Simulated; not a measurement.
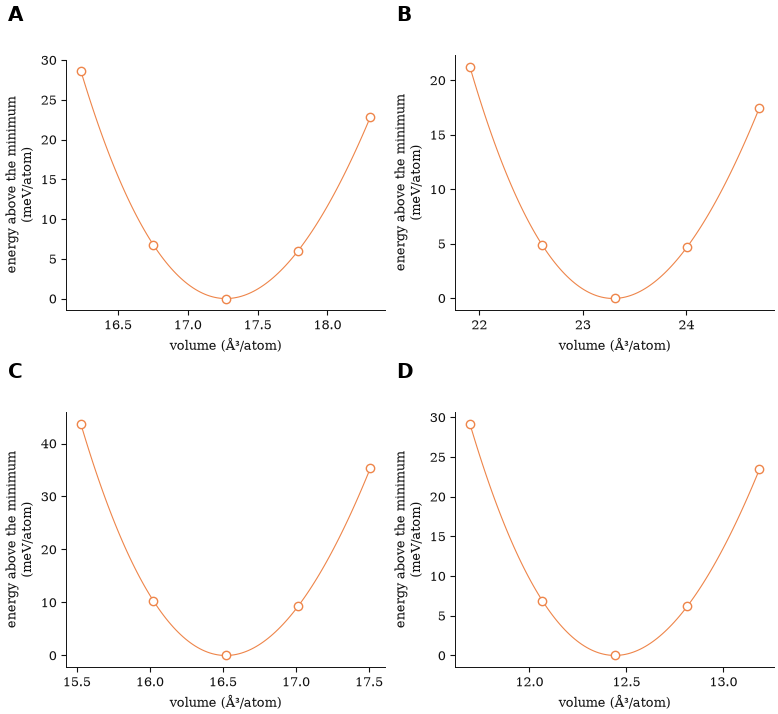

Each panel shows the energy above the minimum against volume for one of these solids: HfRu, Pm-3m (No. 221); SnAs, Fm-3m (No. 225); VSi₂, P6_422 (No. 181); ZrGeS, P4/nmm (No. 129).

Calculation: third-order Birch-Murnaghan fit to density functional energies at scaled volumes of the given relaxed cell, shape and atoms relaxed at each volume (as far as symmetry leaves them free); energies count from the fitted minimum; plane waves with PAW datasets, Γ-centred k mesh. Level: PBEsol, no spin polarisation.

### Which panel belongs to which solid?

A is ZrGeS (energy above the minimum from 0.0 meV/atom to 28.6 meV/atom, V0 17.27 Å³/atom, B0 131 GPa); B is SnAs (energy above the minimum from 0.0 meV/atom to 21.2 meV/atom, V0 23.29 Å³/atom, B0 73.5 GPa); C is HfRu (energy above the minimum from 0.0 meV/atom to 43.7 meV/atom, V0 16.52 Å³/atom, B0 211 GPa); D is VSi₂ (energy above the minimum from 0.0 meV/atom to 29.1 meV/atom, V0 12.44 Å³/atom, B0 187 GPa).

Timing: 20 of the runs behind this (inputs of 2 to 9 atoms) took 1.5 to 74 s of wall time each (median 34 s), on 1 to 2 threads of various AMD EPYC, Arm Neoverse and Intel Xeon processors. The hosts were shared with other jobs. The program was a development build.
